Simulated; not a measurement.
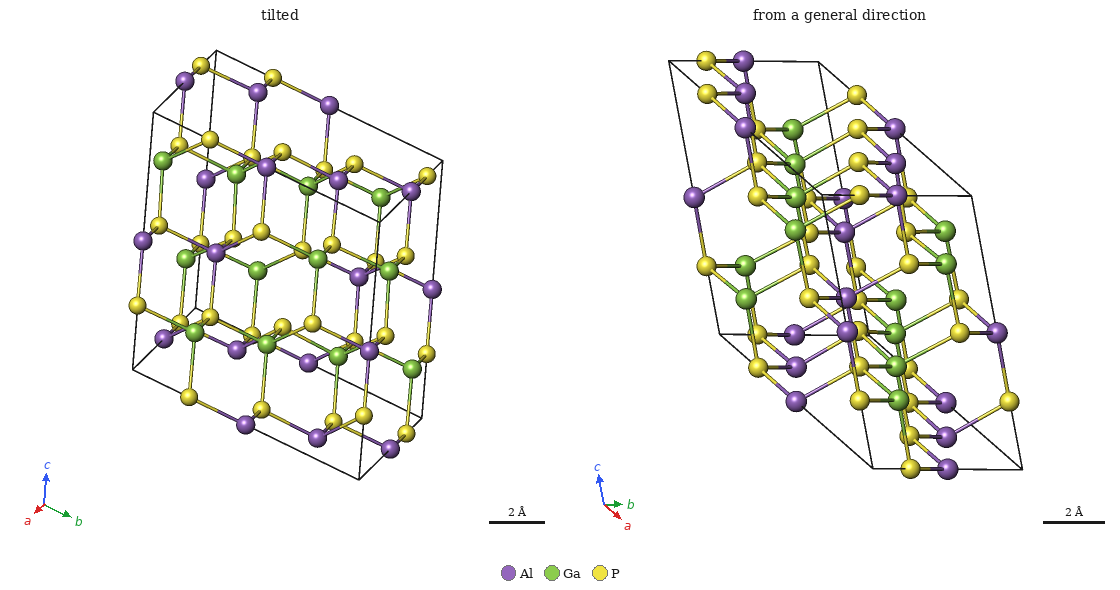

A ball-and-stick rendering, viewed slightly off an axis and from a general direction. The wireframe shows the supercell. The host is AlGaP2, in a cell of 32 sites, and the cell is neutral.

Which defect is modelled here, and what are its neighbours?

Answer. An aluminium vacancy. Around the empty site lie four P at about 2.3 Å.

All computed values are from DFT PBE, scalar-relativistic, plane waves, PAW. Settings: an energy cutoff of 420 eV, the zone sampled with 1×1×1 points, Gaussian smearing of 0.01 eV, collinear spins.

Does the defective cell carry a moment?

Answer. Yes, a net moment of 3.0 μB per cell in this solution.

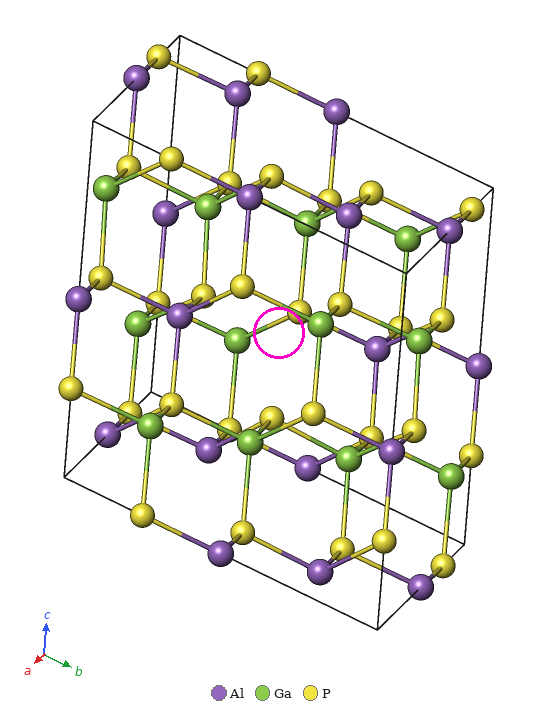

The same cell with a ring at the defect's site.

The atoms were relaxed in the host's cell with DFT PBE, scalar-relativistic, plane waves, PAW.

Cost: the PBE relaxation behind this (31 atoms in its input) needed 58 s of wall time on 4 threads of AMD EPYC (Zen 3), with a peak memory of 0.95 GiB. The machine was shared, and the program was a development build.
